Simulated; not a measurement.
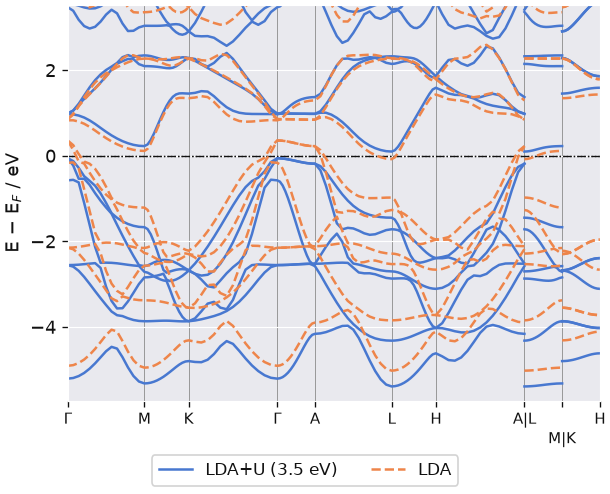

Band structures of CdI2-type HfTe$_{2}$, space group P-3m1 (No. 164), 3 atoms in the cell (a = 3.992 Å, c = 7.032 Å (hexagonal axes)), by two methods on the same cell. Each is counted from its own Fermi level.

How do the methods compare?

Answer. LDA+U (3.5 eV) gives a gap of 0.16 eV along the path and LDA gives a metal. Over the top 3 filled bands the two differ by 0.40 eV on average.

Settings. LDA+U (3.5 eV): Hf d U = 3.5 eV, built-in PAW, no spin polarisation, no spin-orbit coupling, 8×8×4 k mesh, 420 eV cutoff, Fermi-Dirac smearing of 0.05 eV. LDA: built-in PAW, no spin polarisation, no spin-orbit coupling, 8×8×4 k mesh, 420 eV cutoff, Fermi-Dirac smearing of 0.05 eV.

Bands are joined in order of energy. The cell is at −4 GPa in LDA and −1 GPa in LDA+U (3.5 eV). The PAW data sets were made with another functional. The cell is a database's computed one. Spin-orbit coupling is left out, which matters for Hf and Te. The U is typed as a test and isn't derived for this compound.

Wall-clock times with 3 atoms in the input: LDA+U band structure, 11 s on 2 threads of Intel Xeon at 2.8 GHz (Skylake/Cascade Lake); LDA band structure, 16 s on one thread of Intel Xeon at 2.3 GHz. The times give a sense of scale, and aren't a controlled comparison. The hosts were shared, so the times are rough. The program was a development build.
